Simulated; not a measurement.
**What a change does: single-point calculation on TaN**

System: TaN (P-6m2, 2 atoms in the cell).
Method of run 1: DFT, PBE, plane waves, PAW, no spin polarisation.

The structure comes from a database or a generator, so it may or may not be a known phase. Text and figures count atoms from 1; the logs count them from 0 in places.

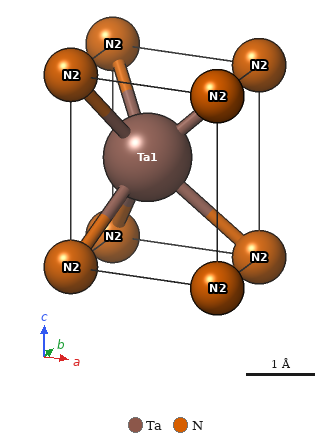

The structure as given in the input (ball-and-stick view of the cell of the calculation, seen slightly off an axis; atoms are numbered from 1 in the order of the input). An atom can appear more than once, as a periodic image.

The input, run 1:
```yaml
crystal:
  lattice:
    - [2.9186036441, 0.0, 0.0]
    - [-1.459301822, 2.5275848994, 0.0]
    - [0.0, 0.0, 2.8720283209]
  atoms:
    - { symbol: Ta, position: [0.3333333333, 0.6666666667, 0.5] }
    - { symbol: "N", position: [0.0, 0.0, 0.0] }
basis:
  ecutwfc: "450 eV"
kpoints:
  mp_grid: { grid: [24, 24, 20] }
hamiltonian:
  xc: pbe
scf:
  occupations: { method: gaussian, width: 0.1 }
output:
  forces: true
  eigenvalues: true
  stress: true
```

Command:
```bash
dft run input.yaml --threads 1 --pin off --max-ram 2560MiB --backend cpu --events-out ev --progress --plain --runs-dir out
```

Hardware: 1 thread of Arm Neoverse V1, 24 GiB of memory available, shared host.

Output, shortened to warnings, some set-up lines, iterations and results (run 1):
```
Basis set: ecut = 450 eV, 441 PW (Γ), exchange–correlation on 48×48×40 points (8 copies of the dense FFT grid, shifted against one another)
Symmetry: 12 space group operations
k-points: 671 of 11520 (time reversal used)
Initial density: superposition of atomic densities (neutral atoms: chi_scale 0, normalization atom), corrected by the library's trained network
[...]
SCF iter   1: F=—  HF=-10318.509585 eV  |F-HF|=—  |Δ(HF+E_count)|=         —  Δρ=8.27e-3  dr2=6.74e-3  ethr=1.77e-3  ⟨swp⟩=5.5  Hψ=43345  notcnv=0
SCF iter   2: F=—  HF=-10318.511207 eV  |F-HF|=—  |Δ(HF+E_count)|=   1.62e-3  Δρ=5.13e-3  dr2=3.36e-3  ethr=3.74e-5  ⟨swp⟩=2.0  Hψ=16000  notcnv=0
SCF iter   3: F=—  HF=-10318.511399 eV  |F-HF|=—  |Δ(HF+E_count)|=   1.92e-4  Δρ=8.38e-4  dr2=5.02e-5  ethr=1.87e-5  ⟨swp⟩=2.4  Hψ=13163  notcnv=0
SCF iter   4: F=—  HF=-10318.511407 eV  |F-HF|=—  |Δ(HF+E_count)|=   7.14e-6  Δρ=1.16e-4  dr2=2.12e-6  ethr=2.79e-7  ⟨swp⟩=2.0  Hψ=14539  notcnv=0
SCF iter   5: F=-10318.511406 eV  HF=-10318.511406 eV  |F-HF|=4.38e-8  |Δ(HF+E_count)|=   4.81e-7  Δρ=2.06e-5  dr2=8.12e-8  ethr=1.18e-8  ⟨swp⟩=3.0  Hψ=14143  notcnv=0
SCF iter   6: F=-10318.511406 eV  HF=-10318.511406 eV  |F-HF|=1.53e-10  |Δ(HF+E_count)|=   3.29e-9  Δρ=4.23e-6  dr2=1.74e-9  ethr=4.51e-10  ⟨swp⟩=3.0  Hψ=33104  notcnv=0
SCF 1 converged in 6 iterations: F = -10318.511406 eV  dr2 = 1.74e-9
SCF converged after 6 iterations
Free energy (F): -10318.511406 eV
Harris-Foulkes:  -10318.511406 eV  (|F-HF|=1.53e-10)
Internal energy: -10318.511062 eV  (E = F + TS)
E sigma→0 (E₀):  -10318.511234 eV
Entropy (-TS):   -0.000344 eV (-0.172 meV/atom)
Fermi energy:    20.621069 eV
--- Per-component energies (eV) ---
  E_band       = -45.462408
  E_kinetic    = 501.108159
  E_local      = -591.478824  (includes V_loc(G=0)·N_el)
  E_nonlocal   = 60.109874
  E_hartree    = 200.468724
  E_xc         = -280.500846
  E_vxc        = -283.102831  (∫ρ·V_xc dr)
  E_paw        = -8524.524299  (= ΣΔE_a)
  E_vpaw       = -133.035560  (= ΣTr[D̂ρ^β])
  E_aug_tail   = 0.000145  (compensation charges beyond the density's cutoff)
  E_ewald      = -1683.693996
  E_smearing   = -0.000344  (= −TS)
  E_closure    = 0.000000  (closes the sum)
  Σ components = -10318.511406   (vs F -10318.511406, Δ=0.00e0)
--- Forces (eV/Å), atoms counted from 1 ---
  atom   1  Ta     0.00000000     0.00000000     0.00000000
  atom   2  N     -0.00000000     0.00000000     0.00000000
  max |Σ_I F_I| component: 1.85e-16 eV/Å
--- Stress (GPa, compression-positive) ---
       10.948124      -0.000000       0.000000
       -0.000000      10.948124       0.000000
        0.000000       0.000000      10.943958
  P = ⅓ Tr σ = 10.9467 GPa (109.467 kbar)
```

For run 2 the input was changed thus:
```diff
-    - [2.9186036441, 0.0, 0.0]
-    - [-1.459301822, 2.5275848994, 0.0]
-    - [0.0, 0.0, 2.8720283209]
+    - [3.0115471818, 0.0, 0.0]
+    - [-1.5057735909, 2.6080763641, 0.0]
+    - [0.0, 0.0, 2.9477710318]
-  ecutwfc: "450 eV"
+  ecutwfc: 420
+  ecutrho_ratio: 6
+  xc_grid: 1
```

Predict how the results change.

With the same functional and potentials, run 2 lies 28.2 meV per atom higher (other lines of the input change too). The pressure goes from 10.95 to −17.26 GPa. The volume per atom goes from 10.59 to 11.58 Å³. The number of SCF iterations is the same. The plane waves at Γ go from 441 to 405.

Output, shortened to warnings, some set-up lines, iterations and results (run 2):
```
Basis set: ecut = 420 eV, 405 PW (Γ)
Symmetry: 12 space group operations
k-points: 671 of 11520 (time reversal used)
Initial density: superposition of atomic densities (neutral atoms: chi_scale 0, normalization atom), corrected by the library's trained network
[...]
SCF iter   1: F=—  HF=-10318.453424 eV  |F-HF|=—  |Δ(HF+E_count)|=         —  Δρ=7.19e-3  dr2=4.77e-3  ethr=1.77e-3  ⟨swp⟩=5.9  Hψ=43773  notcnv=0
SCF iter   2: F=—  HF=-10318.454503 eV  |F-HF|=—  |Δ(HF+E_count)|=   1.08e-3  Δρ=4.36e-3  dr2=2.16e-3  ethr=2.65e-5  ⟨swp⟩=1.8  Hψ=16064  notcnv=0
SCF iter   3: F=—  HF=-10318.455035 eV  |F-HF|=—  |Δ(HF+E_count)|=   5.32e-4  Δρ=6.38e-4  dr2=4.37e-5  ethr=1.20e-5  ⟨swp⟩=2.2  Hψ=11814  notcnv=0
SCF iter   4: F=—  HF=-10318.455022 eV  |F-HF|=—  |Δ(HF+E_count)|=   1.29e-5  Δρ=1.21e-4  dr2=1.50e-6  ethr=2.43e-7  ⟨swp⟩=2.0  Hψ=14444  notcnv=0
SCF iter   5: F=-10318.455022 eV  HF=-10318.455022 eV  |F-HF|=1.04e-9  |Δ(HF+E_count)|=   2.25e-7  Δρ=2.09e-5  dr2=7.66e-8  ethr=8.35e-9  ⟨swp⟩=2.0  Hψ=11248  notcnv=0
SCF iter   6: F=-10318.455022 eV  HF=-10318.455022 eV  |F-HF|=1.44e-9  |Δ(HF+E_count)|=   2.04e-8  Δρ=6.33e-6  dr2=5.31e-9  ethr=4.25e-10  ⟨swp⟩=3.0  Hψ=32156  notcnv=0
SCF 1 converged in 6 iterations: F = -10318.455022 eV  dr2 = 5.31e-9
SCF converged after 6 iterations
Free energy (F): -10318.455022 eV
Harris-Foulkes:  -10318.455022 eV  (|F-HF|=1.44e-9)
Internal energy: -10318.454648 eV  (E = F + TS)
E sigma→0 (E₀):  -10318.454835 eV
Entropy (-TS):   -0.000374 eV (-0.187 meV/atom)
Fermi energy:    18.694709 eV
--- Per-component energies (eV) ---
  E_band       = -78.554379
  E_kinetic    = 494.487524
  E_local      = -651.086371  (includes V_loc(G=0)·N_el)
  E_nonlocal   = 58.786630
  E_hartree    = 215.742612
  E_xc         = -278.541144
  E_vxc        = -280.496737  (∫ρ·V_xc dr)
  E_paw        = -8523.447515  (= ΣΔE_a)
  E_vpaw       = -131.729249  (= ΣTr[D̂ρ^β])
  E_aug_tail   = 0.000029  (compensation charges beyond the density's cutoff)
  E_ewald      = -1634.396414
  E_smearing   = -0.000374  (= −TS)
  E_closure    = -0.000000  (closes the sum)
  Σ components = -10318.455022   (vs F -10318.455022, Δ=0.00e0)
--- Forces (eV/Å), atoms counted from 1 ---
  atom   1  Ta     0.00000000     0.00000000     0.00000000
  atom   2  N      0.00000000    -0.00000000     0.00000000
  max |Σ_I F_I| component: 3.70e-17 eV/Å
--- Stress (GPa, compression-positive) ---
      -17.257900       0.000000       0.000000
       -0.000000     -17.257900       0.000000
        0.000000       0.000000     -17.270867
  P = ⅓ Tr σ = -17.2622 GPa (-172.622 kbar)
```

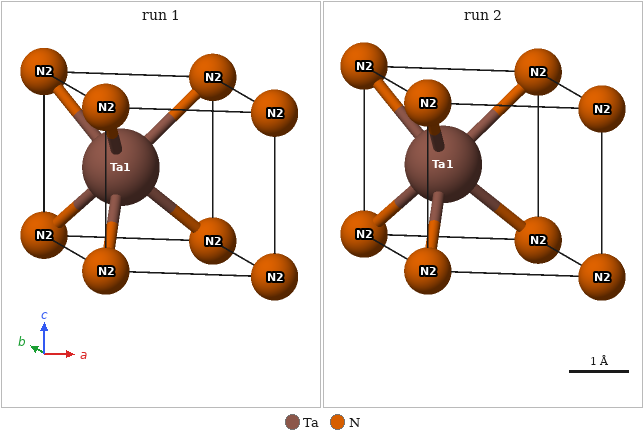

The two input geometries at one scale (ball-and-stick view of the cell of the calculation, seen slightly off an axis). No atom moves by more than 0.005 Å relative to the cell. The volume changes by +9.3 %, with a = b 2.919 → 3.012 Å (+3.2 %), c 2.872 → 2.948 Å (+2.6 %). Among the contacts that change: Ta1–Ta1 2.919 → 3.012 Å, Ta1–N2 2.214 → 2.279 Å.

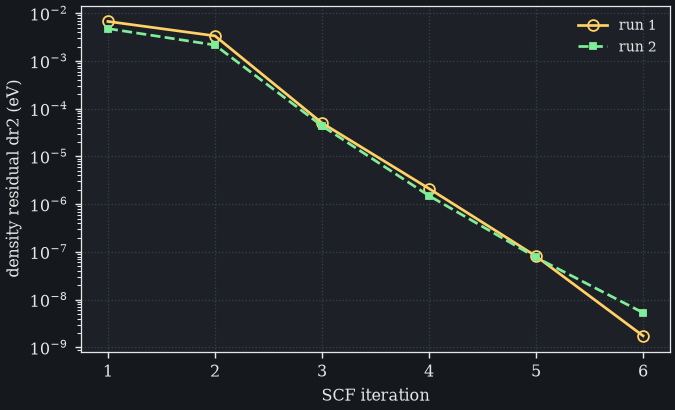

Convergence of the two runs: density residual dr2 against the SCF iteration. Run 1 takes 6 iterations in all, and run 2 takes 6.

The two runs side by side:

```csv
quantity,run 1,run 2
outcome,converged,converged
free energy per atom (eV),−5159.2557,−5159.2275
gap on the mesh (eV),0.00,0.00
pressure (GPa),10.95,−17.26
volume per atom (Å³),10.59,11.58
largest force (eV/Å),0.000,0.000
SCF iterations,6,6
irreducible k-points,671,671
plane waves at Γ,441,405
wall time (shared host),18 s,17 s
```

For both runs: Spin–orbit coupling is left out, which matters for Ta. For run 1: The cell is under a pressure of 10.9 GPa at this level, so it is not at its volume of zero pressure. For run 2: The cell is under a tension of 17.3 GPa at this level, so it is not at its volume of zero pressure.
